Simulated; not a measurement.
System: TlCl3.

Space group C2/m. The cell comes from a database of computed structures, not from a measurement.

Input file:

```
crystal:
  lattice:
    - [3.3228701142, -5.75269488, 0.0]
    - [3.3228701142, 5.75269488, 0.0]
    - [-2.153783094, 0.0, 6.126207363]
  atoms:
    - { symbol: Tl, position: [0.83354778, 0.16645222, 0.0] }
    - { symbol: Tl, position: [0.16645222, 0.83354778, 0.0] }
    - { symbol: Cl, position: [0.93061622, 0.57836533, 0.24209901] }
    - { symbol: Cl, position: [0.06938378, 0.42163467, 0.75790099] }
    - { symbol: Cl, position: [0.42163467, 0.06938378, 0.75790099] }
    - { symbol: Cl, position: [0.57836533, 0.93061622, 0.24209901] }
    - { symbol: Cl, position: [0.22481754, 0.22481754, 0.24461257] }
    - { symbol: Cl, position: [0.77518246, 0.77518246, 0.75538743] }
basis:
  ecutwfc: 420
  fft_grid_basis: typed
kpoints:
  mp_grid: { grid: [6, 6, 6] }
hamiltonian:
  xc: pbe
  pseudopotentials: { kind: paw }
scf:
  occupations: { method: gaussian, width: 0.05 }
output:
  forces: true
  stress: true
  eigenvalues: true
  bader: true
  write_density: true
  volumetric_format: npy
  elf: true
```

Run with:

```sh
dft run input.yaml --threads 1 --pin off --max-ram 3072MiB --backend cpu --events-out ev --progress --plain --runs-dir out
```

The picture shows the conventional cell (a = 6.65 Å, b = 11.51 Å, c = 6.49 Å, α = 90.00°, β = 109.37°, γ = 90.00°).

Computed with an electronic-structure code, DFT PBE, scalar-relativistic, plane waves, PAW.

Question: Predict the deformation density (crystal less neutral atoms): where will charge gather?

Answer: Cl–Tl (2.62 Å): Δρ is +0.04 e/Å³ at the midpoint.
- Over the whole cell, outside the masked cores, the largest gain, 0.08 e/Å³, lies 1.0 Å from a chlorine nucleus and 1.6 Å from a thallium one, and the largest loss lies at the edge of the masked core of Tl.
- In all about 0.20 e an atom is rearranged against the free atoms.
- Bader charges: Tl +1.29 and Cl −0.43 e.

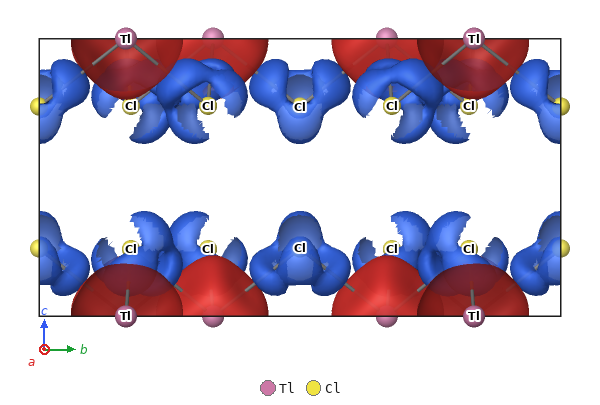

Computed deformation density: blue surfaces at +0.04 and red ones at −0.04 e/Å³, in the conventional cell seen along the a axis (the regions close to the nuclei are left out).

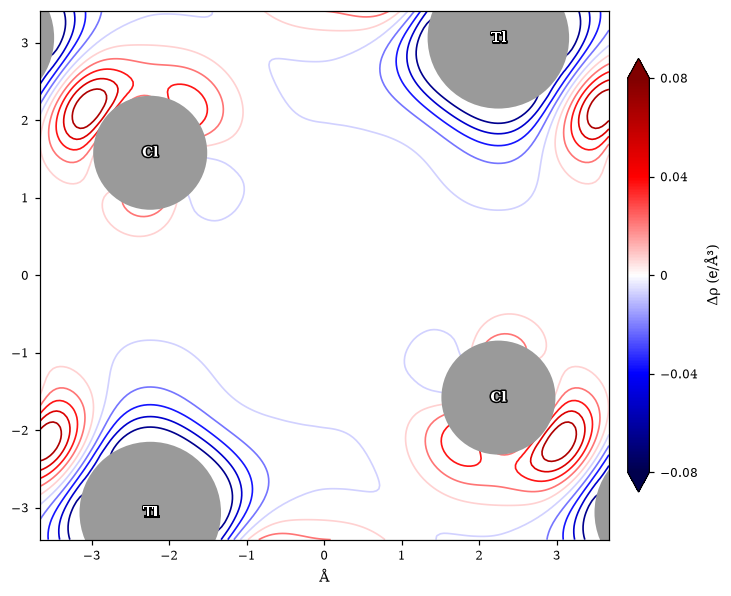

Computed deformation density: a map on the (010) plane of the conventional cell, with grey discs over the atomic cores.

Cores are masked to 0.9 Å (Tl) and 0.7 Å (Cl).

The plotted fields are those of the smooth pseudo-waves, so they aren't physical inside the PAW spheres.

Time and hardware: the run behind this (8 atoms in its input) took 83 s of wall time on one thread of Arm Neoverse V2, with a peak memory of 0.7 GiB. The host was shared with other jobs. The program was a development build.
